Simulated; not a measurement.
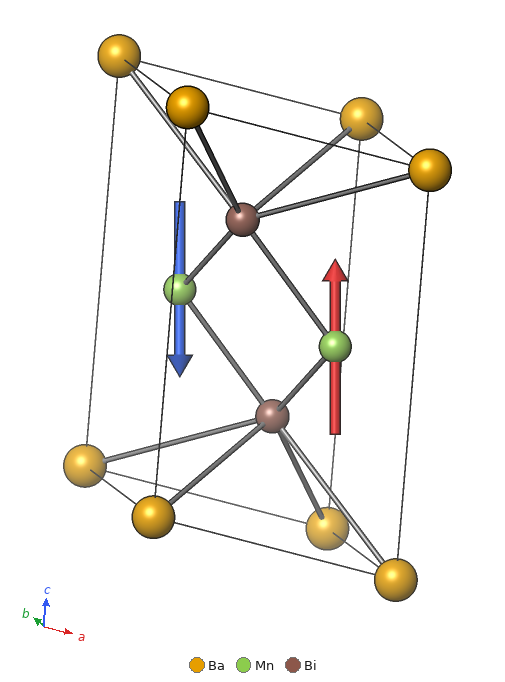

An orthographic ball-and-stick view of the structure, slightly off an axis. Atoms at the boundary of the cell (the run's own, in a reduced setting) (the box) are drawn once for each face, edge or corner they touch. Arrows are the site magnetic moments above 0.25 μB; longer means larger, and red and blue are up and down (without spin-orbit coupling the axis itself is arbitrary).

This is the state reached for BaMn$_{2}$Bi$_{2}$. The calculation used an electronic-structure code, DFT PBEsol, scalar-relativistic, plane waves, PAW, with a kinetic-energy cutoff of 420 eV, k-points about 0.17 Å⁻¹ apart, Gaussian smearing of 0.1 eV, collinear spins.

> What is the magnetic arrangement?

Antiferromagnetic (within this cell). Site moments: 1 Mn +3.7 μB and 1 Mn −3.7 μB. The net spin moment of the whole cell is 0.0 μB.

It goes back to a structure listed in the Materials Project. It was relaxed at fixed volume with the program, DFT PBEsol, scalar-relativistic, plane waves, PAW.

The PBEsol fixed-volume relaxation behind this (5 atoms in its input) took 6.5 min of wall time on 2 threads of virtual AMD Turin (Zen 5), with a peak memory of 1.6 GiB. The host was shared, and the program was a development build.
